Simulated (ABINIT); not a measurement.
# SbAs: optical-spectrum calculation (part 1 of 2)

System: SbAs (2 atoms in the cell).
Method: Kohn-Sham DFT of a periodic cell, PBEsol, PseudoDojo NC SR PBEsol v0.4.1 standard, no spin polarisation (ABINIT 10.8.3).

The structure derives from a Materials Project entry.

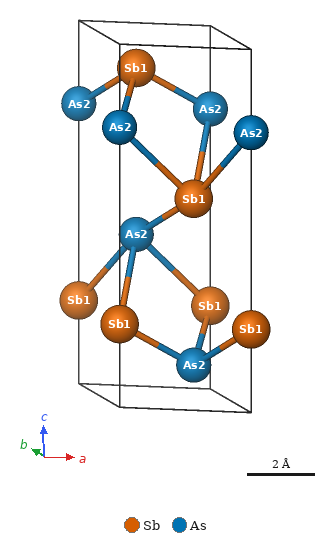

Figure 1. The structure as given in the input (ball-and-stick view of the cell 3 times as large as that of the calculation, set on its symmetry axes, seen slightly off an axis; atoms are numbered from 1 in the order of the input). An atom can appear more than once, as a periodic image. Near neighbours in the periodic cell (some may lie outside the picture): Sb has 6 As at 2.73 to 3.30 Å; As has 6 Sb at 2.73 to 3.30 Å.

**Input**
```
# Datasets
ndtset 3

# Pseudopotentials
pp_dirpath "./"
pseudos "Sb.upf, As.upf"

# Structure
acell 4.3957148216 4.3957148216 4.3957148216 Angstrom
rprim
     0.4624308456     0.2669845732     0.8455039626
    -0.4624308456     0.2669845732     0.8455039626
     0.0000000000    -0.5339691464     0.8455039626
ntypat 2
znucl 51 33
natom 2
typat 1 2
xred
   0.7709015900   0.7709015900   0.7709015900
   0.2291004100   0.2291004100   0.2291004100

# Plane-wave basis
ecut 38.0

# k points
ngkpt 8 8 8
nshiftk 1
shiftk 0.0 0.0 0.0
istwfk *1

# Exchange and correlation
ixc -116133

# Bands and occupations
occopt 3
tsmear 0.00183747

# SCF cycle
nstep 80

# Output
iomode 3
prteig 0
prtebands 0

# Dataset 1: ground state
nband1 19
tolvrs1 1.0e-12
prtden1 1
prtwf1 0
kptopt1 1

# Dataset 2: empty bands at fixed density
iscf2 -3
getden2 1
nband2 27
nbdbuf2 4
tolwfr2 1.0e-12
nstep2 120
prtden2 0
kptopt2 1

# Dataset 3: wave functions and velocity matrix elements in the full zone
optdriver3 8
wfk_task3 "wfk_optics_fullbz"
getwfk3 2
nband3 23
kptopt3 1
prtevk3 1
inclvkb3 2
```

**File optic.abi**
```
&FILES
 ddkfile_1 = 'runo_DS3_1_EVK.nc',
 ddkfile_2 = 'runo_DS3_2_EVK.nc',
 ddkfile_3 = 'runo_DS3_3_EVK.nc',
 wfkfile = 'runo_DS3_WFK.nc'
/
&PARAMETERS
 broadening = 0.003675,
 domega = 0.002,
 maxomega = 0.8,
 scissor = 0.000000,
 tolerance = 0.002
/
&COMPUTATIONS
 num_lin_comp = 2,
 lin_comp = 11,33,
 num_nonlin_comp = 0
/
```

Machine: 1 thread of Intel Xeon (Granite Rapids), 128 GiB of memory available, shared host.

Launched with:
```bash
abinit run.abi > log 2>&1
optic optic.abi > optic.log 2>&1
```

**Log**
```
.Version 10.8.3 of ABINIT
 DATASET    1 : space group R3 m (#160); Bravais hR (rhombohedral)
================================================================================
 Values of the parameters that define the memory need for DATASET  1.
     intxc =       0    ionmov =       0      iscf =       7    lmnmax =       6
     lnmax =       6     mgfft =      48  mpssoang =       3    mqgrid =    3001
     natom =       2  nloc_mem =       1    nspden =       1   nspinor =       1
    nsppol =       1      nsym =       6    n1xccc =    2501    ntypat =       2
    occopt =       3   xclevel =       2
       mpw =        4063          nfft =      110592          nkpt =          65
================================================================================
================================================================================

 DATASET    2 : space group R3 m (#160); Bravais hR (rhombohedral)
================================================================================
 Values of the parameters that define the memory need for DATASET  2.
     intxc =       0    ionmov =       0      iscf =      -3    lmnmax =       6
     lnmax =       6     mgfft =      48  mpssoang =       3    mqgrid =    3001
     natom =       2  nloc_mem =       1    nspden =       1   nspinor =       1
    nsppol =       1      nsym =       6    n1xccc =    2501    ntypat =       2
    occopt =       3   xclevel =       2
       mpw =        4063          nfft =      110592          nkpt =          65
================================================================================
================================================================================

 DATASET    3 : space group R3 m (#160); Bravais hR (rhombohedral)
================================================================================
 Values of the parameters that define the memory need for DATASET  3.
     intxc =       0    ionmov =       0      iscf =       7    lmnmax =       6
     lnmax =       6     mgfft =      48  mpssoang =       3    mqgrid =    3001
     natom =       2  nloc_mem =       1    nspden =       1   nspinor =       1
    nsppol =       1      nsym =       6    n1xccc =    2501    ntypat =       2
    occopt =       3   xclevel =       2
       mpw =        4063          nfft =      110592          nkpt =          65
================================================================================
================================================================================

--------------------------------------------------------------------------------
------------- Echo of variables that govern the present computation ------------
--------------------------------------------------------------------------------
 -outvars: echo values of preprocessed input variables --------
            acell      8.3066971404E+00  8.3066971404E+00  8.3066971404E+00 Bohr
              amu      1.21753000E+02  7.49215900E+01
             ecut      3.80000000E+01 Hartree
           getden1          0
           getden2          1
           getden3          0
           getwfk1          0
           getwfk2          0
           getwfk3          2
             iscf1          7
             iscf2         -3
             iscf3          7
                       outvar_i_n : Printing only first  50 k-points.
              ixc     -116133
           jdtset        1    2    3
                       outvar_i_n : Printing only first  50 k-points.
         kptrlatt        8    0    0      0    8    0      0    0    8
          kptrlen      6.14603677E+01
            natom           2
            nband1         19
            nband2         27
            nband3         23
           nbdbuf1          0
           nbdbuf2          4
           nbdbuf3          0
           ndtset           3
            ngfft          48      48      48
             nkpt          65
            nstep1         80
            nstep2        120
            nstep3         80
             nsym           6
           ntypat           2
                       prtocc : prtvol=0, do not print more k-points.
                       prtocc : prtvol=0, do not print more k-points.
                       prtocc : prtvol=0, do not print more k-points.
           occopt           3
        optdriver1          0
        optdriver2          0
        optdriver3          8
           prtden1          1
           prtden2          0
           prtden3          1
        prtebands           0
           prteig           0
           prtevk1          0
           prtevk2          0
           prtevk3          1
            prtwf1          0
            prtwf2          1
            prtwf3          1
            rprim      4.6243084560E-01  2.6698457320E-01  8.4550396260E-01
                      -4.6243084560E-01  2.6698457320E-01  8.4550396260E-01
                       0.0000000000E+00 -5.3396914640E-01  8.4550396260E-01
          spgroup         160
           tolvrs1     1.00000000E-12
           tolvrs2     0.00000000E+00
           tolvrs3     0.00000000E+00
           tolwfr1     0.00000000E+00
           tolwfr2     1.00000000E-12
           tolwfr3     0.00000000E+00
           tsmear      1.83747000E-03 Hartree
            typat      1  2
         wfk_task1          0
         wfk_task2          0
         wfk_task3          7
                       outvars : Printing only first  50 k-points.
           xangst      4.0231870457E-17  8.2535011647E-17  8.5953853660E+00
                      -1.1347106588E-17 -2.2154963258E-18  2.5544198339E+00
            xcart      7.6027216696E-17  1.5596856781E-16  1.6242924288E+01
                      -2.1442923773E-17 -4.1866812887E-18  4.8271538966E+00
             xred      7.7090159000E-01  7.7090159000E-01  7.7090159000E-01
                       2.2910041000E-01  2.2910041000E-01  2.2910041000E-01
            znucl       51.00000   33.00000

================================================================================

 chkinp: Checking input parameters for consistency, jdtset=   1.

 chkinp: Checking input parameters for consistency, jdtset=   2.

 chkinp: Checking input parameters for consistency, jdtset=   3.

================================================================================
== DATASET  1 ==================================================================

--- !DatasetInfo
iteration_state: {dtset: 1, }
dimensions: {natom: 2, nkpt: 65, mband: 19, nsppol: 1, nspinor: 1, nspden: 1, mpw: 4063, }
cutoff_energies: {ecut:  38.0, pawecutdg:  -1.0, }
electrons: {nelect:   3.00000000E+01, charge:   0.00000000E+00, occopt:   3.00000000E+00, tsmear:   1.83747000E-03, }
meta: {optdriver: 0, ionmov: 0, optcell: 0, iscf: 7, paral_kgb: 0, }
...

 Real(R)+Recip(G) space primitive vectors, cartesian coordinates (Bohr,Bohr^-1):
 R(1)=  3.8412730  2.2177600  7.0233453  G(1)=  0.1301652  0.0751509  0.0474608
 R(2)= -3.8412730  2.2177600  7.0233453  G(2)= -0.1301652  0.0751509  0.0474608
 R(3)=  0.0000000 -4.4355200  7.0233453  G(3)=  0.0000000 -0.1503018  0.0474608
 Unit cell volume ucvol=  3.5899218E+02 bohr^3
 Angles (23,13,12)=  5.50881542E+01  5.50881542E+01  5.50881542E+01 degrees

 getcut: wavevector=  0.0000  0.0000  0.0000  ngfft=  48  48  48
         ecut(hartree)=     38.000   => boxcut(ratio)=   2.08264

--- Pseudopotential description ------------------------------------------------
- pspini: atom type   1  psp file is ./Sb.upf
  51.00000  15.00000  180301                  znucl, zion, pspdat
12 -116133 2 -1 1434                          pspcod,pspxc,lmax,lloc,mmax
     nproj     2     2     2

- pspini: atom type   2  psp file is ./As.upf
  33.00000  15.00000  180301                  znucl, zion, pspdat
12 -116133 2 -1 1342                          pspcod,pspxc,lmax,lloc,mmax
     nproj     2     2     2

   1.65443890E+03                                ecore*ucvol(ha*bohr**3)
--------------------------------------------------------------------------------

================================================================================

--- !BeginCycle
iteration_state: {dtset: 1, }
solver: {iscf: 7, nstep: 80, nline: 4, wfoptalg: 0, }
tolerances: {tolvrs: 1.00E-12, }
...

     iter   Etot(hartree)      deltaE(h)  residm     vres2
 ETOT  1  -194.87529906559    -1.949E+02 1.561E+00 8.563E+01
 ETOT  2  -196.68364978542    -1.808E+00 5.161E-02 2.629E+02
 ETOT  3  -196.70904004030    -2.539E-02 9.843E-03 4.761E+01
 ETOT  4  -196.71430443579    -5.264E-03 4.788E-03 9.290E+00
 ETOT  5  -196.71540067575    -1.096E-03 2.781E-03 4.540E-03
 ETOT  6  -196.71540157805    -9.023E-07 2.497E-03 2.609E-04
 ETOT  7  -196.71540160881    -3.076E-08 5.744E-04 2.812E-05
 ETOT  8  -196.71540161166    -2.849E-09 7.004E-04 3.392E-06
 ETOT  9  -196.71540161197    -3.068E-10 2.757E-04 1.078E-06
 ETOT 10  -196.71540161209    -1.238E-10 2.585E-04 3.574E-09
 ETOT 11  -196.71540161209     1.990E-12 2.191E-04 2.092E-10
 ETOT 12  -196.71540161209     3.183E-12 1.982E-04 1.434E-11
 ETOT 13  -196.71540161209    -3.979E-12 1.595E-04 1.128E-12
 ETOT 14  -196.71540161209     1.762E-12 1.407E-04 3.387E-14

 At SCF step   14       vres2   =  3.39E-14 < tolvrs=  1.00E-12 =>converged.

 Cartesian components of stress tensor (hartree/bohr^3)
  sigma(1 1)=  7.83048895E-05  sigma(3 2)=  0.00000000E+00
  sigma(2 2)=  7.83048884E-05  sigma(3 1)=  0.00000000E+00
  sigma(3 3)=  1.07610910E-04  sigma(2 1)=  0.00000000E+00
```
